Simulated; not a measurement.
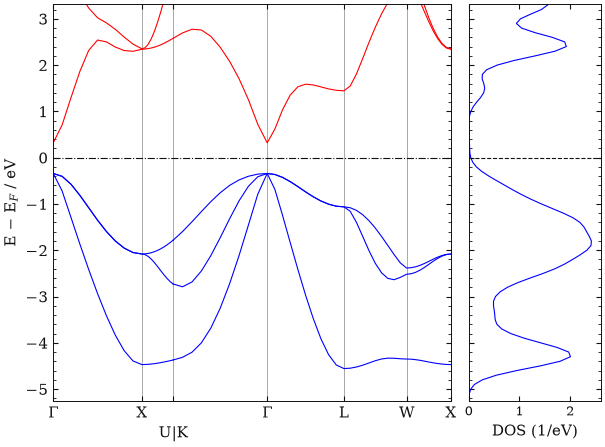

Band structure and density of states. Energies are counted from the Fermi level. The DOS curve is built from the levels of the k mesh with Gaussians 0.55 eV wide, which also blur the band edges; ripples of that width can come from the mesh.

**Which of these calculations gave it?**
A. GaSe, space group P6_3/mmc, 8 atoms in the cell, relaxed with r2SCAN+rVV10 (a = 3.754 Å, c = 16.114 Å (hexagonal axes)); PBE
B. zincblende CdTe, space group F-43m (No. 216), 2 atoms in the primitive cell, relaxed with r2SCAN (cubic a = 6.560 Å); PBE
C. NiAs-type PdTe, space group P6_3/mmc (No. 194), 4 atoms in the cell (a = 4.152 Å, c = 5.672 Å (hexagonal axes)); PBEsol+U

B. The bands leave a gap. The gap along this path is 0.66 eV and direct: both edges lie at Γ. Three bands meet at the valence-band top at Γ: it is triply degenerate (spin aside). The direct gaps are 4.42 eV at X, 2.51 eV at L and 0.66 eV at Γ. A face-centred cubic lattice: the path Γ–X–U|K–Γ–L–W–X runs through the special points of its Brillouin zone.

PBE, built-in PAW set, no spin polarisation, no spin-orbit coupling, 6×6×6 k mesh, 420 eV cutoff, Fermi-Dirac smearing of 0.02 eV.

Spin-orbit coupling is left out, which matters for Te. LDA, GGA and most meta-GGA functionals understate gaps.

Cost: 3 timed runs behind this (inputs of 2 to 8 atoms) needed 2.5 to 18 s of wall time each, on 2 to 4 threads of various AMD EPYC and Arm Neoverse processors. Launch command of the longest: `dft run input.yaml --threads 2 --pin off --max-ram 20275MiB --backend cpu --events-out ev --progress --plain --runs-dir out`. The hosts were shared with other jobs. The program was a development build.
